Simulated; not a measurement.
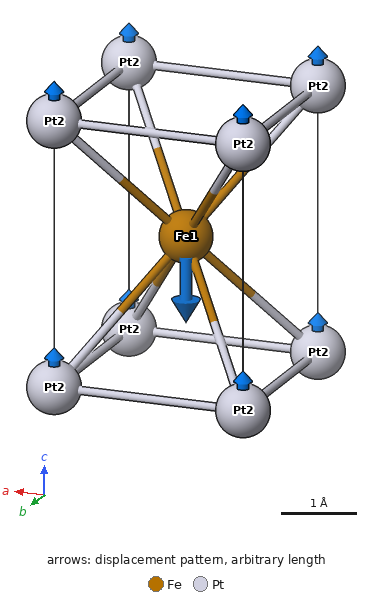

One vibrational mode of a crystal of FePt at the zone centre. The blue arrows are the displacements of the atoms (eigenvector over the root of the mass), of arbitrary overall length and sign. The picture is a ball-and-stick view of the cell of the calculation, seen from a free direction.

Theory: DFT PBE, scalar-relativistic, plane waves, PAW.

Input file:
```yaml
crystal:
  lattice:
    - [2.730539324, 0.0, 0.0]
    - [0.0, 2.730539324, 0.0]
    - [0.0, 0.0, 3.7637706342]
  atoms:
    - { symbol: Fe, position: [0.5, 0.5, 0.5], spin: 3.29 }
    - { symbol: Pt, position: [0.0, 0.0, 0.0], spin: 0.42 }
basis:
  ecutwfc: 420
kpoints:
  mp_grid: { grid: [20, 20, 14] }
hamiltonian:
  xc: pbe
scf:
  occupations: { method: gaussian, width: 0.2 }
output:
  eigenvalues: true
  populations: true
magnetization:
  spin_polarized: true
phonons:
  method: dfpt
  eigenvectors: true
```

Launched with:
```bash
dft run input.yaml --threads 1 --pin off --max-ram 2560MiB --backend cpu --events-out ev --progress --plain --runs-dir out
```

The frequencies depend somewhat on the k-mesh and the smearing.

Question: Describe the mode and give its frequency.

Answer: This is the A₂u mode at 226 cm⁻¹, the highest optical level, infrared-active by symmetry. The Fe sublattice moves against the Pt sublattice, along c; the kinetic energy is shared as Fe 78 %, Pt 22 %. In this calculation the crystal has no gap, so free carriers would screen its infrared response.

Time and hardware: the PBE phonon run behind this took 15 min of wall time on one thread of Arm Neoverse V2, with a peak memory of 2 GiB. The host was shared with other jobs. The program was a development build.
